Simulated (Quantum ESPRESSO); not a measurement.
**Energy of HgTe along an even scaling of the cell**

System: HgTe (2 atoms in the cell).
Method: Kohn-Sham DFT of a periodic cell, PW86PBE, PseudoDojo 0.4.1 SR PBE standard, no spin polarisation (Quantum ESPRESSO 7.5).

The 7 runs differ only in the geometry, by an even scaling of the cell at fixed fractional positions. The structure derives from an entry of the Crystallography Open Database.

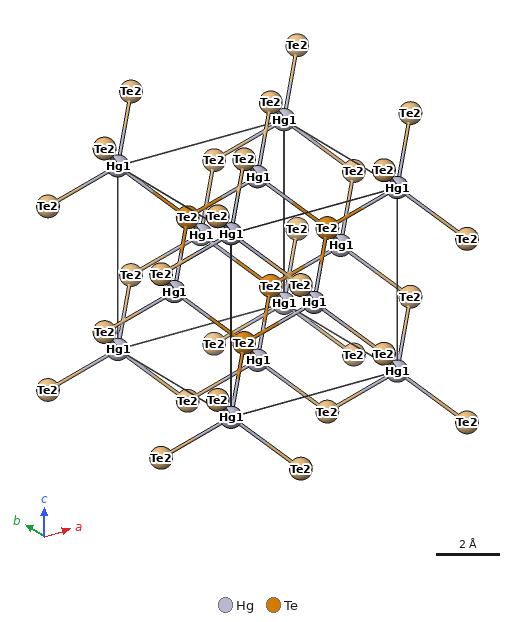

Figure 1. The structure of run 4 (ball-and-stick view of the cell 4 times as large as that of the calculation, set on its symmetry axes, seen at an oblique angle; neighbours outside the cell are drawn fainter; atoms are numbered from 1 in the order of the input).

### Input of run 4
```
&CONTROL
  calculation = 'scf'
  prefix = 'pwscf'
  outdir = './tmp'
  pseudo_dir = './pseudo'
  tprnfor = .true.
  tstress = .true.
  disk_io = 'nowf'
/
&SYSTEM
  ibrav = 0
  nat = 2
  ntyp = 2
  ecutwfc = 80
  nbnd = 26
  input_dft = 'pw86pbe'
  occupations = 'smearing'
  smearing = 'fd'
  degauss = 0.00367493
/
&ELECTRONS
  conv_thr = 4d-10
  electron_maxstep = 120
  mixing_beta = 0.5
/
ATOMIC_SPECIES
Hg   200.5920 Hg.upf
Te   127.6000 Te.upf
CELL_PARAMETERS angstrom
   0.0000000000    3.2145000000    3.2145000000
   3.2145000000    0.0000000000    3.2145000000
   3.2145000000    3.2145000000    0.0000000000
ATOMIC_POSITIONS crystal
Hg     0.0000000000    0.0000000000    0.0000000000
Te     0.7500000000    0.7500000000    0.7500000000
K_POINTS automatic
7 7 7 0 0 0
```

Command:
```bash
OMP_NUM_THREADS=1 pw.x -in pw.in > pw.out
```

Lattice vectors (Å) and fractional positions of run 4:
```
   0.000000    3.214500    3.214500
   3.214500    0.000000    3.214500
   3.214500    3.214500    0.000000
Hg  0.000000  0.000000  0.000000
Te  0.750000  0.750000  0.750000
```

Run 5 differs from it as follows:
```diff
-   0.0000000000    3.2145000000    3.2145000000
-   3.2145000000    0.0000000000    3.2145000000
-   3.2145000000    3.2145000000    0.0000000000
+   0.0000000000    3.2357886999    3.2357886999
+   3.2357886999    0.0000000000    3.2357886999
+   3.2357886999    3.2357886999    0.0000000000
```

### Results, with one run withheld

| run | volume per atom (Å³) | free energy per atom, from the lowest run given (meV) | pressure (GPa) |
| --- | --- | --- | --- |
| 1 | 31.223 | 176.56 | 11.28 |
| 2 | 31.887 | 133.01 | 9.63 |
| 3 | 32.551 | 95.93 | 8.16 |
| 4 | 33.215 | 64.65 | 6.83 |
| 5 | 33.880 | ? | ? |
| 6 | 34.544 | 17.19 | 4.58 |
| 7 | 35.208 | 0.00 | 3.62 |

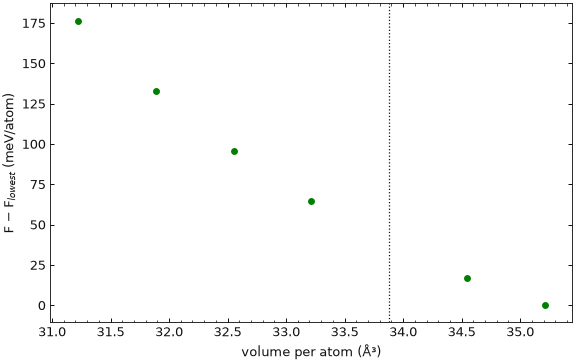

Figure 2. Free energy per atom of the runs given; the dotted line marks run 5.

Estimate the energy of run 5 from the others.

A cubic polynomial in V^(−2/3) (the Birch–Murnaghan form), fitted to the 6 runs given, misses them by at most 0.01 meV per atom. With x = V^(−2/3) − 0.09709 Å⁻², it reads F = 71.692 + 22951 x + 1.284e+06 x² + 6.8156e+06 x³ (meV per atom). At run 5 it gives 38.56 meV per atom, and the run itself gives 38.60. The slope of the fit gives a pressure −dF/dV of 5.70 GPa there, and the run prints 5.65 GPa. The two needn't agree exactly: the fit is approximate, and the printed stress carries an error of its own. The fit has no minimum inside this range.

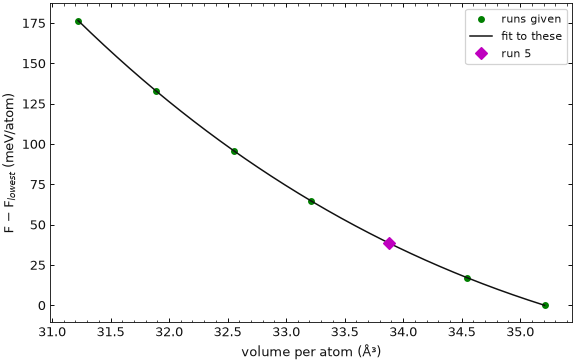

Figure 3. The fit and the withheld run.

### Some lines of the output (run 5)
```
[...]
     number of k points=    20  Fermi-Dirac smearing, width (Ry)=  0.0037
     total energy              =    -543.13129141 Ry
     total energy              =    -543.14470690 Ry
     total energy              =    -543.14595038 Ry
     total energy              =    -543.14599570 Ry
     total energy              =    -543.14599811 Ry
     total energy              =    -543.14599835 Ry
     total energy              =    -543.14599836 Ry
     total energy              =    -543.14599837 Ry
     the Fermi energy is     8.9934 ev
!    total energy              =    -543.14599837 Ry
     The total energy is F=E-TS. E is the sum of the following terms:
     Computing stress (Cartesian axis) and pressure
          total   stress  (Ry/bohr**3)                   (kbar)     P=       56.47
```

Notes: Also noted for this run: potentials made for another functional. Points of doubt noted for this run: potentials made for another functional. Spin–orbit coupling is left out, which matters for Hg.

Timing: 7 timed runs behind this (PW86PBE single point; inputs of 2 atoms) needed 43 to 55 s of wall time each (median 54 s), on one thread of Arm Neoverse V1. The hosts were shared, so the times are rough.
